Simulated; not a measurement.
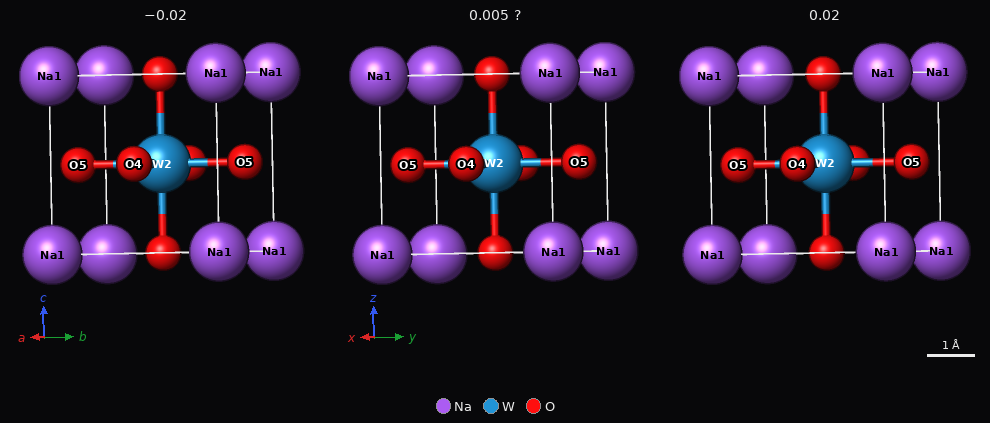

Energy scan for crystalline NaWO3 (Pm-3m), in which the cell is strained along y alone, with the atoms kept at their fractional coordinates. x, y and z are the Cartesian axes of the input. The picture is a ball-and-stick view of the cell of the calculation, seen along the a axis, with a slight tilt.

These are results of an electronic-structure code, DFT r2SCAN, scalar-relativistic, plane waves, PAW, not measurements. (plane-wave cutoff 500 eV; k-point mesh 12 × 12 × 12; occupations gaussian; smearing width 0.15 eV; no spin polarisation). Energies (free energies at the smearing named) are counted from the cell as listed in its source, which wasn't relaxed.

```tsv
strain	E − E(ref) (meV/atom)
−0.020	15.5
−0.010	5.5
0.000	0.0
0.005	?
0.015	−0.9
0.020	0.5
```

> Estimate the missing energy from the other rows, and compare with the calculation.

A straight line between the two neighbours gives −0.3 meV/atom. A cubic through the four nearest rows (−0.010, 0.000, 0.015, 0.020) gives, with Lagrange weights, (−0.1000)(5.5) + (0.7500)(0.0) + (0.6000)(−0.9) + (−0.2500)(0.5) = −1.2 meV/atom. The calculation gives −1.2 meV/atom, so the cubic is right to the digits shown and the straight line 0.9 meV/atom too high, as the curve bends upwards here.

The whole profile:

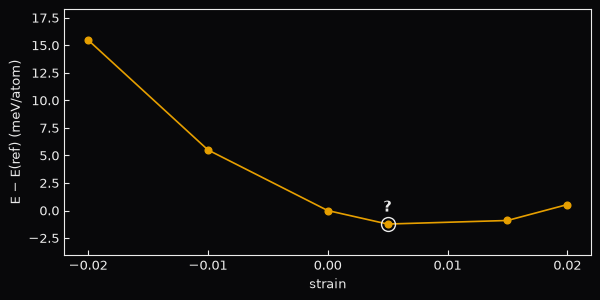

Limits of the set-up: an odd number of electrons was run without spin polarisation, which fails if the electron would localise.

Time and hardware: 6 of the runs behind this (r2SCAN single point; inputs of 5 atoms) took 17 to 47 s of wall time each (median 42 s), on one thread of Arm Neoverse V1 or virtual AMD Turin (Zen 5). Launch command: `dft run input.yaml --threads 1 --pin off --max-ram 2560MiB --backend cpu --events-out ev --progress --plain --runs-dir out`. The hosts were shared, and the program was a development build.
